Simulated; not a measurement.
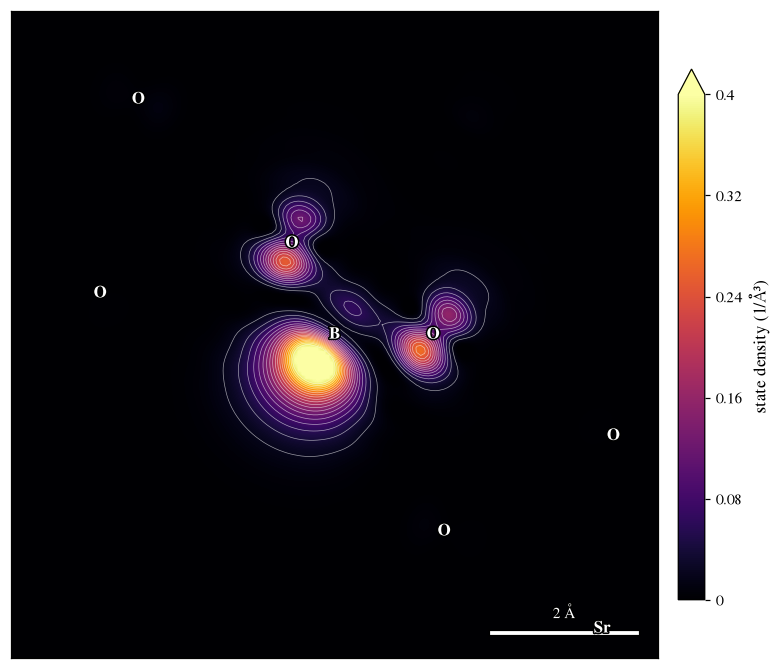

Figure. B on a strontium site in Sr3Ti2O7 (48-site supercell, relaxed). Density of the Kohn–Sham states between −0.30 and −0.18 eV from the Fermi level (set midway between the highest filled and lowest empty level), scaled to one electron: a map on a plane through the defect site (centre) and two of its neighbours; periodic copies of the defect may show near the edges.

Host space group I4/mmm; k mesh 2×2×1, Gaussian smearing of 0.05 eV; spin-polarised. The whole host distorts in the relaxation (its database cell isn't a minimum at this level), so more than the defect changes. The B atom has relaxed 1.3 Å away from where it was put; distances are from its end position. Periodic copies of the defect are only 7.8 Å apart, so its states may overlap. The defect started at one place with small seeded moments; other sites and spin states weren't tried.

The calculation used DFT PBE, scalar-relativistic, plane waves, PAW.

In a PAW calculation such maps are meaningful between the atoms, not at the nuclei.

Describe this state.

Answer. The state is localised: about 90 % of it stands above the even share that like atoms far from the site hold, and about 75 % lies on the three atoms within 1.6 Å of the site, out of 48. The largest shares are on the B atom at the site (55 %) and two O atoms 1.4 Å from the site (20 % together).
- Shares are sums over atomic cells sized by the Bader volumes.
- Projected on a minimal set of atomic orbitals, a measure other than the cells, its character is B 2p (35 %), B 2s (30 %) and O 2p (20 %).
- The window holds 1 spin-orbital, filled, all of one spin.
- The perfect supercell's gap on this k mesh is 2.0 eV (semilocal functionals narrow gaps, and a coarse mesh can miss the band edges).

Run times: 3.4 min (state densities), 16 s (perfect supercell) and 4.9 min (neutral defect), on 4 threads of Arm Neoverse N1 (shared host).
